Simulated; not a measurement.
# Run report: Li₈Nb₇O₂₄, single-point calculation (part 1 of 2)

The run: single-point calculation of Li₈Nb₇O₂₄ (defect cell, 39 atoms in the cell). Method and program: DFT PBE, scalar-relativistic, plane waves, PAW, spin-polarised.

The structure derives from an entry of the Crystallography Open Database. Figures and captions count atoms from 1; the log counts them from 0 in places.

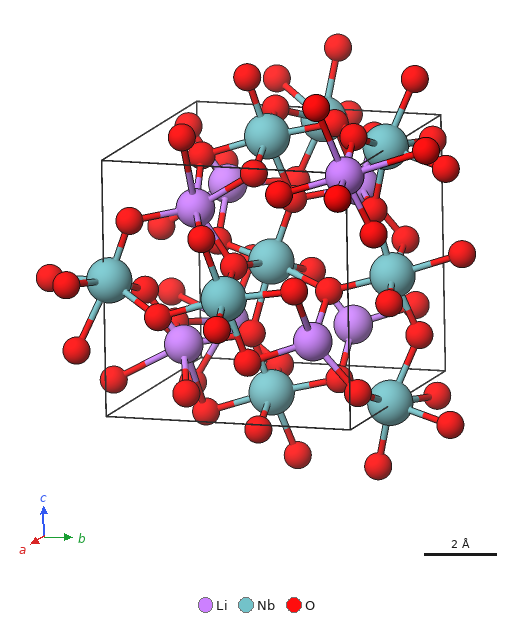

Fig. 1: The input geometry (ball-and-stick view of the cell of the calculation, seen slightly off an axis; bonded neighbours outside the cell are drawn too). An atom can appear more than once, as a periodic image.

**Key numbers**

- outcome: converged
- electrons treated: 259
- free energy: −47148.0533 eV
- Fermi energy: 6.976 eV
- gap on the k-point mesh: 0.37 eV
- net moment of the cell: 5.00 μB
- integrated absolute moment: 5.39 μB
- largest force (length of the vector): 0.072 eV/Å
- hardware: 4 threads of Arm Neoverse V2, 24 GiB of memory available, shared host
- wall time: 58 s (CPU time 3.7 min)
- peak memory: 2.2 GiB

**Notes**

Notes on the run: no lower state was ruled out.

**Input**
```yaml
crystal:
  lattice:
    - [-5.1378, -2.96631, 4.499567]
    - [5.1378, -2.96631, 4.499567]
    - [0.0, 5.93262, 4.499567]
  atoms:
    - { symbol: Li, position: [0.2085043527, 0.1993288001, 0.2018662957] }
    - { symbol: Li, position: [0.7688988918, 0.7611358078, 0.2788087775] }
    - { symbol: Li, position: [0.7711390945, 0.2909991182, 0.7770019654] }
    - { symbol: Li, position: [0.2983467308, 0.7826496254, 0.7784198149] }
    - { symbol: Li, position: [0.7023153483, 0.2061574846, 0.2240864021] }
    - { symbol: Li, position: [0.2398955307, 0.720169376, 0.2218008654] }
    - { symbol: Li, position: [0.2174139692, 0.2074694616, 0.7406198222] }
    - { symbol: Li, position: [0.9827306932, 0.9880756068, 0.9865144439] }
    - { symbol: Nb, position: [0.5019360605, 0.4843685843, 0.0049909243] }
    - { symbol: Nb, position: [0.4856645201, -0.0183951656, 0.4842399071] }
    - { symbol: Nb, position: [-0.0115594037, 0.485963816, 0.4813863438], spin: -0.01 }
    - { symbol: Nb, position: [0.5269500799, -0.0208906458, -0.0043006494], spin: -0.01 }
    - { symbol: Nb, position: [0.0199854799, 0.5275804449, -0.0368311305], spin: -0.01 }
    - { symbol: Nb, position: [-0.0322881271, 0.0096662527, 0.5246092066], spin: -0.01 }
    - { symbol: Nb, position: [0.4762679975, 0.4820417471, 0.5098321736] }
    - { symbol: O, position: [0.5562984644, 0.4281136335, 0.2449475128], spin: 0.01 }
    - { symbol: O, position: [0.0861010951, 0.9170023808, 0.2726765082], spin: 0.93 }
    - { symbol: O, position: [0.0609112865, 0.4268797034, 0.7288274354], spin: 0.02 }
    - { symbol: O, position: [0.5299690437, 0.9263727438, 0.7457530728], spin: 0.09 }
    - { symbol: O, position: [0.7324474359, 0.0630879099, 0.4364168265], spin: 0.01 }
    - { symbol: O, position: [0.2425596835, 0.5554537192, 0.423149161], spin: 0.01 }
    - { symbol: O, position: [0.2417699975, 0.0599814167, 0.9617161203], spin: 0.78 }
    - { symbol: O, position: [0.7547390746, 0.5264174501, 0.9202358681], spin: 0.3 }
    - { symbol: O, position: [0.902738235, 0.292032941, 0.0827321757], spin: 0.96 }
    - { symbol: O, position: [0.4361268379, 0.7364053161, 0.0542811637], spin: 0.04 }
    - { symbol: O, position: [0.4205565994, 0.2427277146, 0.5654635584], spin: 0.01 }
    - { symbol: O, position: [0.925380358, 0.7498636078, 0.5102510553], spin: 0.27 }
    - { symbol: O, position: [0.2435795922, 0.4186402322, 0.050060078], spin: 0.04 }
    - { symbol: O, position: [0.7501500094, 0.935367519, 0.0827932248], spin: 0.06 }
    - { symbol: O, position: [0.7450097432, 0.4342858105, 0.5492104528], spin: 0.03 }
    - { symbol: O, position: [0.2309843316, 0.9370773759, 0.5625529322], spin: 0.25 }
    - { symbol: O, position: [0.4327306036, 0.0663109268, 0.2428840231], spin: 0.04 }
    - { symbol: O, position: [0.9358980927, 0.5581583995, 0.2243970595], spin: 0.32 }
    - { symbol: O, position: [0.9312424809, 0.0825216024, 0.7519615868], spin: 0.05 }
    - { symbol: O, position: [0.4309770906, 0.5584960558, 0.7473896174], spin: 0.02 }
    - { symbol: O, position: [0.0524625757, 0.2404229552, 0.4122277802], spin: 0.05 }
    - { symbol: O, position: [0.5477042551, 0.7445164102, 0.4250703229], spin: 0.01 }
    - { symbol: O, position: [0.5575169429, 0.2358535574, 0.9299157667], spin: 0.06 }
    - { symbol: O, position: [0.0836019056, 0.7578492949, 0.925445821], spin: 0.1 }
magnetization:
  spin_polarized: true
basis:
  ecutwfc: 420
  fft_grid_basis: typed
kpoints:
  mp_grid: { grid: [3, 3, 3] }
hamiltonian:
  xc: pbe
  pseudopotentials: { kind: paw }
scf:
  occupations: { method: gaussian, width: 0.05 }
  n_extra_bands: 17
output:
  forces: true
  stress: false
  eigenvalues: true
  bader: false
  write_density: false
  volumetric_format: npy
  populations: true
  band_densities: [{ e_range: [-0.78, -0.17] }, { e_range: [0.18, 0.79] }]
  dos:
    e_range: [-30, 8]
    de: 0.02
    method: { smearing: { sigma: 0.03, scheme: gaussian } }
    projected: { site_lists: { Li: [Li], Nb: [Nb], O: [O] } }
checkpoint:
  read: start.run
  write: ck
  compress: false
  write_wavefunctions: false
  write_every: 100000
```

Command:
```bash
dft run input.yaml --threads 4 --pin off --max-ram 10240MiB --backend cpu --events-out ev --progress --plain --runs-dir out
```

**What the program printed**
```
Warning: the band count 147 (scf.n_extra_bands) hosts the net moment |M| = 4.4200 μB (N_el = 259) but caps the reachable moment at 2·n_bands − N_el = 35.0000 μB, below the 171 bands that the automatic rule leaves for it — a moment growing past the seed, or the majority channel's smearing tail, pins there with fewer empty majority states than that count leaves; raise or omit scf.n_extra_bands unless the cap is intended
Warning: checkpoint.read: spin seed differs: saved 5c9f2c599703…, current 08b7f71254ef…; the loaded state replaces the seed-built initial guess (but the starting_ns of a DFT+U solve that opens without the state's occupation matrices), so the run may converge into the producing seed's basin, or, where the symmetry group that follows from this deck's starting moments and starting_ns does not hold the saved magnetisation, lose that magnetisation at its first build. Where atoms have moved since the state was saved, this difference can also decide whether moments are moved with them. A self-consistent run of this deck without the state starts from its starting moments and, under a DFT+U term, its starting_ns
scf.n_extra_bands = 17 over 130 filled bands (N_el = 259.0): the run solves 147 bands
Engine: dft, aarch64-unknown-linux-gnu
Pseudopotentials: kind: paw
Pseudopotential: Li, paw, valence charge 3, recommended cutoff 420 eV (normal), Li.paw
Pseudopotential: Nb, paw, valence charge 13, recommended cutoff 420 eV (normal), Nb.paw
Pseudopotential: O, paw, valence charge 6, recommended cutoff 420 eV (normal), O.paw
Functional definition: PBE
  parameter kappa = 0.804
  parameter beta = 0.06672455060314922
  exchange = pbe_x(kappa = kappa, mu = beta*pi^2/3)
  correlation = pbe_c(beta = beta)
Crystal: 39 atoms, lattice volume = 411.449 Å³
Basis set: ecut = 420 eV, 8037 PW (Γ), exchange–correlation on 100×100×100 points (8 copies of the dense FFT grid, shifted against one another)
Bands: 147, of which v1, the nominal top of the filled ones, is band 130 counted from 1 (129 counted from 0)
Symmetry: 1 space group operations
Space group: P1 (ITA 1), of the structure as read, at distance tolerance 7.4e-5 Å
Magnetic group: BNS 1.1 (UNI 1), of the structure as read, at distance tolerance 7.4e-5 Å
k-points: 14 of 27 (time reversal used)
Non-local potential: Li, projectors of the file, l = 0: 3, l = 1: 2, l = 2: 1
Non-local potential: Nb, projectors of the file, l = 0: 3, l = 1: 2, l = 2: 2, l = 3: 1
Non-local potential: O, projectors of the file, l = 0: 2, l = 1: 2, l = 2: 1
PAW form: soft (Blöchl's): semilocal exchange-correlation on the pseudo side does not see the compensation charge
PAW one-centre angular grid: Li, 110 points (default); XC on 64 Gauss nodes
PAW one-centre angular grid: Nb, 590 points (default); XC on 64 Gauss nodes
PAW one-centre angular grid: O, 110 points (default); XC on 64 Gauss nodes
Initial density: read from a saved state, or passed on in memory by an earlier SCF of this step, an earlier step, the calling program or the single point that the run made first
Stability of the state it starts from, as read at its close in the collinear treatment: not read negative (Ritz values of 1 − χ₀K, real part plus size of imaginary part, from 0.94 to 1.1, by its mixing steps under no symmetry); its run was given moments
Starting moments: Σ|m| = 4.5 μB on 28 of 39 sites; this step starts from the density that it was given
Initial wavefunctions: pseudopotential atomic-orbital guess
Functional: x = pbe(κ = 0.804, μ = 0.2195149727645171), c = pbe(β = 0.06672455060314922)
iter 1 solved again at ethr=4.82e-8 eV; its pass at ethr=3.10e-3 eV (dr2=1.25e-4 eV) is discarded
SCF iter   1: F=—  HF=-47148.054949 eV  |F-HF|=—  |Δ(HF+E_count)|=         —  Δρ=2.23e-6 (↑1.38e-6 ↓2.23e-6)  dr2=5.17e-8  dr2_m=2.66e-9  M=5.000 μB ∫|m|=5.391 μB  β_m=0.30  ethr=4.82e-8  ⟨swp⟩=4.0  Hψ=27695  notcnv=0
preconditioner: auto → Resta (q_TF=auto, 2.526 Å⁻¹)  ε∞=8.0  [insulator: Δε(μ)=0.369 eV  Ē_g=9.481 eV  σ=0.050 eV  W_gap=1.00  n_scr=98 (ndim 8)  ℏωp=25.0 eV  f_vac=0.027  D(μ)=0.00/eV (n_scr^D=0)  ε∞_Penn≈8.0]
spin=Collinear: Resta preconditioning applied to the charge; magnetization (m = ρ↑ − ρ↓) channel mixes plain (no charge-response kernel on spin).
SCF iter   2: F=—  HF=-47148.053340 eV  |F-HF|=—  |Δ(HF+E_count)|=   1.61e-3  Δρ=8.79e-7 (↑7.90e-7 ↓8.79e-7)  dr2=1.27e-8  dr2_m=5.10e-10  M=5.000 μB ∫|m|=5.391 μB  β_m=0.35  ethr=2.00e-11  ⟨swp⟩=6.9  Hψ=15040  notcnv=0
SCF iter   3: F=-47148.053340 eV  HF=-47148.053340 eV  |F-HF|=9.34e-9  |Δ(HF+E_count)|=   5.11e-9  Δρ=6.96e-7 (↑5.51e-7 ↓6.96e-7)  dr2=7.80e-9  dr2_m=3.49e-10  M=5.000 μB ∫|m|=5.391 μB  ethr=4.89e-12  ⟨swp⟩=1.0  Hψ=8345  notcnv=0
SCF 1 converged in 3 iterations: F = -47148.053340 eV  dr2 = 7.80e-9
  greatest PAW one-centre occupation: 1.000 electrons in one spin orbital (limit 2), on the Li atom at site 5 (counted from 0), in its partial waves of l = 0
SCF converged after 3 iterations
Magnetization: 5.0000 μB (132.0000 up, 127.0000 down)
Absolute magnetization: 5.3936 μB (∫|ρ↑−ρ↓|, with the PAW one-centre terms)
Spin contamination: 0.0267 ħ² per cell (⟨S²⟩ above its minimum at these occupations)
Per-site moments (μB) at R_I (Å): [(0.00014451039873728148, 0.7959850533545798), (0.00037731403475021026, 0.7885133685302631), (-0.00010300670048453643, 0.7929475865435391), (0.0003277893281883092, 0.7860240452453798), (-0.0010349326237222174, 0.7755552531852601), (-0.000839750199422496, 0.7666437882879888), (0.0008237378969534199, 0.8026176082090899), (-3.320383299640835e-5, 0.7811923253936679), (-0.002725133498874355, 0.7731494111595268), (-0.00401944290584982, 0.7718163533467837), (-0.007697140330164384, 0.7879876757353269), (-0.007346404673370149, 0.7515794381156797), (-0.012014023090190527, 0.7450037698079758), (-0.013029302829623113, 0.745189257789239), (-0.0017098089328253636, 0.7720018571229211), (0.010173121315641631, 0.7731494111595268), (0.9287798736190082, 0.7666437882879888), (0.015390481406329053, 0.7990256800657968), (0.08871865440316494, 0.7916680849588998), (0.013642165029226307, 0.7755552531852601), (0.012697534819654492, 0.7801767627472281), (0.7821436387338754, 0.8026176082090899), (0.29591519413513884, 0.8212278657108233), (0.9623922329176028, 0.784893705418036), (0.036966028092359195, 0.7754274884183298), (0.011354133720063418, 0.7720018571229211), (0.2695457462070324, 0.818186192374502), (0.04421761300120761, 0.8011556037070671), (0.055347454515065724, 0.7515794381156797), (0.030858883115066942, 0.7879876757353269), (0.24886481813031525, 0.823140808416956), (0.043251080965937494, 0.7954344054939694), (0.3244451831957816, 0.8067934397936137), (0.05131029880884995, 0.745189257789239), (0.0207075257098688, 0.7812996415534477), (0.0473230038168089, 0.7972016263585853), (0.012901031060383312, 0.7718163533467837), (0.059014394297569724, 0.8083080289105912), (0.0970813939882641, 0.7450037698079758)]
Free energy (F): -47148.053340 eV
Harris-Foulkes:  -47148.053340 eV  (|F-HF|=9.34e-9)
Internal energy: -47148.053340 eV  (E = F + TS)
E sigma→0 (E₀):  -47148.053340 eV
Fermi energy:    6.976436 eV
--- Per-component energies (eV) ---
  E_band       = -2042.402810
  E_kinetic    = 7152.074200
  E_local      = -16693.207702  (includes V_loc(G=0)·N_el)
  E_nonlocal   = 1691.950134
  E_hartree    = 5686.208601
  E_xc         = -3092.933796
  E_vxc        = -3869.103054  (∫ρ·V_xc dr)
  E_paw        = -25463.414288  (= ΣΔE_a)
  E_vpaw       = -1696.593290  (= ΣTr[D̂ρ^β])
  E_aug_tail   = 0.058466  (compensation charges beyond the density's cutoff)
  E_ewald      = -16428.788955
  E_smearing   = -0.000000  (= −TS)
  E_closure    = -0.000000  (closes the sum)
  Σ components = -47148.053340   (vs F -47148.053340, Δ=0.00e0)
```
